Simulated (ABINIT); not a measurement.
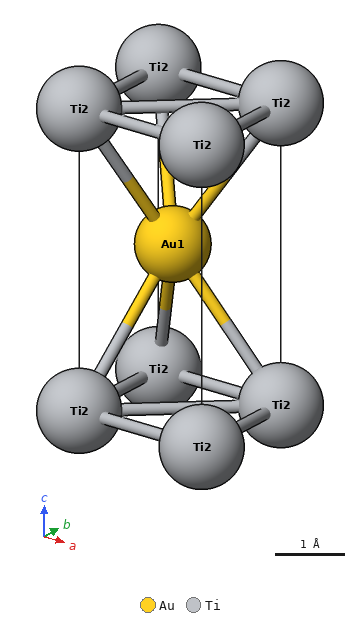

*The input geometry (ball-and-stick view of the cell of the calculation, seen slightly off an axis; atoms are numbered from 1 in the order of the input). An atom can appear more than once, as a periodic image.*

## Run report: TiAu, optical-spectrum calculation (part 1 of 2)

System: TiAu (P-6m2, 2 atoms in the cell).
Method: Kohn-Sham DFT of a periodic cell, PBEsol, PseudoDojo NC SR PBEsol v0.4.1 standard, no spin polarisation (ABINIT 10.8.3).

The structure derives from a Materials Project entry.

## Input file
```
# Datasets
ndtset 3

# Pseudopotentials
pp_dirpath "./"
pseudos "Au.upf, Ti.upf"

# Structure
acell 5.6436215806 5.6436215805 8.6058467866
rprim
     1.0000000000     0.0000000000     0.0000000000
    -0.5000000000     0.8660254038     0.0000000000
     0.0000000000     0.0000000000     1.0000000000
ntypat 2
znucl 79 22
natom 2
typat 1 2
xred
            1/3            2/3            1/2
            0.0            0.0            0.0

# Plane-wave basis
ecut 38.0

# k points
ngkpt 16 16 10
nshiftk 1
shiftk 0.0 0.0 0.5
istwfk *1

# Exchange and correlation
ixc -116133

# Bands and occupations
occopt 4
tsmear 0.136 eV

# SCF cycle
nstep 80

# Output
iomode 3
prteig 0
prtebands 0

# Dataset 1: ground state
nband1 20
tolvrs1 1.0e-12
prtden1 1
prtwf1 0
kptopt1 1

# Dataset 2: empty bands at fixed density
iscf2 -3
getden2 1
nband2 28
nbdbuf2 4
tolwfr2 1.0e-12
nstep2 120
prtden2 0
kptopt2 1

# Dataset 3: wave functions and velocity matrix elements in the full zone
optdriver3 8
wfk_task3 "wfk_optics_fullbz"
getwfk3 2
nband3 24
kptopt3 1
prtevk3 1
inclvkb3 2
```

## File optic.abi
```
&FILES
 ddkfile_1 = 'runo_DS3_1_EVK.nc',
 ddkfile_2 = 'runo_DS3_2_EVK.nc',
 ddkfile_3 = 'runo_DS3_3_EVK.nc',
 wfkfile = 'runo_DS3_WFK.nc'
/
&PARAMETERS
 broadening = 0.001837,
 domega = 0.002,
 maxomega = 0.8,
 scissor = 0.000000,
 tolerance = 0.002
/
&COMPUTATIONS
 num_lin_comp = 2,
 lin_comp = 11,33,
 num_nonlin_comp = 0
/
```

Launch command:
```bash
mpirun --bind-to none -np 4 abinit run.abi > log 2>&1
optic optic.abi > optic.log 2>&1
```

## Log
```
.Version 10.8.3 of ABINIT
 DATASET    1 : space group P-6 m 2 (#187); Bravais hP (primitive hexag.)
================================================================================
 Values of the parameters that define the memory need for DATASET  1.
     intxc =       0    ionmov =       0      iscf =       7    lmnmax =       7
     lnmax =       7     mgfft =      48  mpssoang =       4    mqgrid =    3001
     natom =       2  nloc_mem =       1    nspden =       1   nspinor =       1
    nsppol =       1      nsym =      12    n1xccc =    2501    ntypat =       2
    occopt =       4   xclevel =       2
       mpw =        2676          nfft =       49152          nkpt =         150
================================================================================
================================================================================

 DATASET    2 : space group P-6 m 2 (#187); Bravais hP (primitive hexag.)
================================================================================
 Values of the parameters that define the memory need for DATASET  2.
     intxc =       0    ionmov =       0      iscf =      -3    lmnmax =       7
     lnmax =       7     mgfft =      48  mpssoang =       4    mqgrid =    3001
     natom =       2  nloc_mem =       1    nspden =       1   nspinor =       1
    nsppol =       1      nsym =      12    n1xccc =    2501    ntypat =       2
    occopt =       4   xclevel =       2
       mpw =        2676          nfft =       49152          nkpt =         150
================================================================================
================================================================================

 DATASET    3 : space group P-6 m 2 (#187); Bravais hP (primitive hexag.)
================================================================================
 Values of the parameters that define the memory need for DATASET  3.
     intxc =       0    ionmov =       0      iscf =       7    lmnmax =       7
     lnmax =       7     mgfft =      48  mpssoang =       4    mqgrid =    3001
     natom =       2  nloc_mem =       1    nspden =       1   nspinor =       1
    nsppol =       1      nsym =      12    n1xccc =    2501    ntypat =       2
    occopt =       4   xclevel =       2
       mpw =        2676          nfft =       49152          nkpt =         150
================================================================================
================================================================================

--------------------------------------------------------------------------------
------------- Echo of variables that govern the present computation ------------
--------------------------------------------------------------------------------
 -outvars: echo values of preprocessed input variables --------
            acell      5.6436215806E+00  5.6436215805E+00  8.6058467866E+00 Bohr
              amu      1.96966540E+02  4.78800000E+01
             ecut      3.80000000E+01 Hartree
           getden1          0
           getden2          1
           getden3          0
           getwfk1          0
           getwfk2          0
           getwfk3          2
             iscf1          7
             iscf2         -3
             iscf3          7
              ixc     -116133
           jdtset        1    2    3
                       outvar_i_n : Printing only first  50 k-points.
         kptrlatt       16    0    0      0   16    0      0    0   10
          kptrlen      8.60584679E+01
            natom           2
            nband1         20
            nband2         28
            nband3         24
           nbdbuf1          0
           nbdbuf2          4
           nbdbuf3          0
           ndtset           3
            ngfft          32      32      48
             nkpt         150
            nstep1         80
            nstep2        120
            nstep3         80
             nsym          12
           ntypat           2
                       prtocc : prtvol=0, do not print more k-points.
                       prtocc : prtvol=0, do not print more k-points.
                       prtocc : prtvol=0, do not print more k-points.
           occopt           4
        optdriver1          0
        optdriver2          0
        optdriver3          8
           prtden1          1
           prtden2          0
           prtden3          1
        prtebands           0
           prteig           0
           prtevk1          0
           prtevk2          0
           prtevk3          1
            prtwf1          0
            prtwf2          1
            prtwf3          1
            rprim      1.0000000000E+00  0.0000000000E+00  0.0000000000E+00
                      -5.0000000000E-01  8.6602540380E-01  0.0000000000E+00
                       0.0000000000E+00  0.0000000000E+00  1.0000000000E+00
           shiftk      0.00000000E+00  0.00000000E+00  5.00000000E-01
          spgroup         187
           tolvrs1     1.00000000E-12
           tolvrs2     0.00000000E+00
           tolvrs3     0.00000000E+00
           tolwfr1     0.00000000E+00
           tolwfr2     1.00000000E-12
           tolwfr3     0.00000000E+00
           tsmear      4.99790782E-03 Hartree
            typat      1  2
         wfk_task1          0
         wfk_task2          0
         wfk_task3          7
                       outvars : Printing only first  50 k-points.
           xangst      1.7638903266E-11  1.7242426795E+00  2.2770089985E+00
                       0.0000000000E+00  0.0000000000E+00  0.0000000000E+00
            xcart      3.3332696335E-11  3.2583464388E+00  4.3029233933E+00
                       0.0000000000E+00  0.0000000000E+00  0.0000000000E+00
             xred      3.3333333333E-01  6.6666666667E-01  5.0000000000E-01
                       0.0000000000E+00  0.0000000000E+00  0.0000000000E+00
            znucl       79.00000   22.00000

================================================================================

 chkinp: Checking input parameters for consistency, jdtset=   1.

 chkinp: Checking input parameters for consistency, jdtset=   2.

 chkinp: Checking input parameters for consistency, jdtset=   3.

================================================================================
== DATASET  1 ==================================================================

--- !DatasetInfo
iteration_state: {dtset: 1, }
dimensions: {natom: 2, nkpt: 150, mband: 20, nsppol: 1, nspinor: 1, nspden: 1, mpw: 2676, }
cutoff_energies: {ecut:  38.0, pawecutdg:  -1.0, }
electrons: {nelect:   3.10000000E+01, charge:   0.00000000E+00, occopt:   4.00000000E+00, tsmear:   4.99790782E-03, }
meta: {optdriver: 0, ionmov: 0, optcell: 0, iscf: 7, paral_kgb: 0, }
...

 Real(R)+Recip(G) space primitive vectors, cartesian coordinates (Bohr,Bohr^-1):
 R(1)=  5.6436216  0.0000000  0.0000000  G(1)=  0.1771912  0.1023014  0.0000000
 R(2)= -2.8218108  4.8875197  0.0000000  G(2)=  0.0000000  0.2046028  0.0000000
 R(3)=  0.0000000  0.0000000  8.6058468  G(3)=  0.0000000  0.0000000  0.1162001
 Unit cell volume ucvol=  2.3737775E+02 bohr^3
 Angles (23,13,12)=  9.00000000E+01  9.00000000E+01  1.20000000E+02 degrees

 getcut: wavevector=  0.0000  0.0000  0.0000  ngfft=  32  32  48
         ecut(hartree)=     38.000   => boxcut(ratio)=   2.00998

--- Pseudopotential description ------------------------------------------------
- pspini: atom type   1  psp file is ./Au.upf
  79.00000  19.00000  180301                  znucl, zion, pspdat
12 -116133 3 -1 1340                          pspcod,pspxc,lmax,lloc,mmax
     nproj     2     2     2     1

- pspini: atom type   2  psp file is ./Ti.upf
  22.00000  12.00000  180301                  znucl, zion, pspdat
12 -116133 2 -1 1586                          pspcod,pspxc,lmax,lloc,mmax
     nproj     2     2     2     0

   1.45664316E+03                                ecore*ucvol(ha*bohr**3)
--------------------------------------------------------------------------------

================================================================================

--- !BeginCycle
iteration_state: {dtset: 1, }
solver: {iscf: 7, nstep: 80, nline: 4, wfoptalg: 0, }
tolerances: {tolvrs: 1.00E-12, }
...

     iter   Etot(hartree)      deltaE(h)  residm     vres2
 ETOT  1  -205.98466879256    -2.060E+02 3.289E-01 4.924E+03
 ETOT  2  -205.50849786548     4.762E-01 9.985E-02 1.056E+04
 ETOT  3  -206.68317221950    -1.175E+00 8.732E-02 3.440E+02
 ETOT  4  -206.72111659010    -3.794E-02 1.524E-01 1.183E+02
 ETOT  5  -206.73188127748    -1.076E-02 1.424E-02 2.067E+01
 ETOT  6  -206.73413258013    -2.251E-03 1.794E-02 2.888E-01
 ETOT  7  -206.73413837161    -5.791E-06 3.537E-03 2.223E-01
 ETOT  8  -206.73416362503    -2.525E-05 6.090E-03 1.804E-03
 ETOT  9  -206.73416383864    -2.136E-07 1.170E-03 2.238E-06
 ETOT 10  -206.73416383909    -4.479E-10 1.193E-03 3.859E-06
 ETOT 11  -206.73416383962    -5.281E-10 4.270E-04 8.812E-10
 ETOT 12  -206.73416383962    -2.899E-12 4.039E-04 2.499E-10
 ETOT 13  -206.73416383962     2.331E-12 1.306E-04 1.452E-10
 ETOT 14  -206.73416383962    -3.752E-12 1.216E-04 1.921E-12
 ETOT 15  -206.73416383962     1.819E-12 4.470E-05 2.781E-15

 At SCF step   15       vres2   =  2.78E-15 < tolvrs=  1.00E-12 =>converged.

 Cartesian components of stress tensor (hartree/bohr^3)
  sigma(1 1)=  2.41891266E-04  sigma(3 2)=  0.00000000E+00
  sigma(2 2)=  2.41891266E-04  sigma(3 1)=  0.00000000E+00
  sigma(3 3)=  2.72425357E-04  sigma(2 1)= -2.66934599E-13
```
